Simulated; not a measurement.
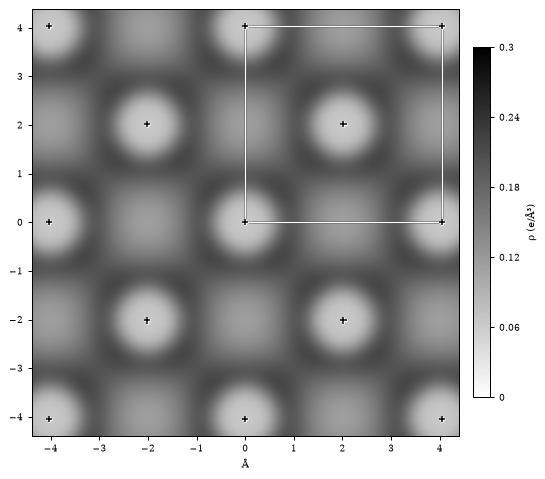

The valence charge density (pseudo) on a plane through atoms (crosses mark nuclei in the plane).

Method: DFT PBE, scalar-relativistic, plane waves, PAW.

Candidates:
A. Au, a = 4.16 Å, b = 4.16 Å, c = 4.16 Å, α = 90.00°, β = 90.00°, γ = 90.00°. Space group Fm-3m; a cell that goes back to a database of computed crystals (as listed there, or changed since), not necessarily the ambient phase; computed without spin polarisation.
B. Al, a = 4.04 Å, b = 4.04 Å, c = 4.04 Å, α = 90.00°, β = 90.00°, γ = 90.00°. Space group Fm-3m; computed without spin polarisation.

**Which system is this?**

Candidate B: Al on the (010) plane of the conventional cell, which holds Al. Al–Al (2.86 Å): ρ is about 0.2 e/Å³ halfway.

Timing: of two timed runs behind this (PBE cell relaxation), the shorter needed 2.4 s of wall time and the longer 3.5 s, on 2 to 8 threads of Arm Neoverse V1 or Intel Xeon at 2.7 GHz. The hosts were shared with other jobs. The program was a development build.
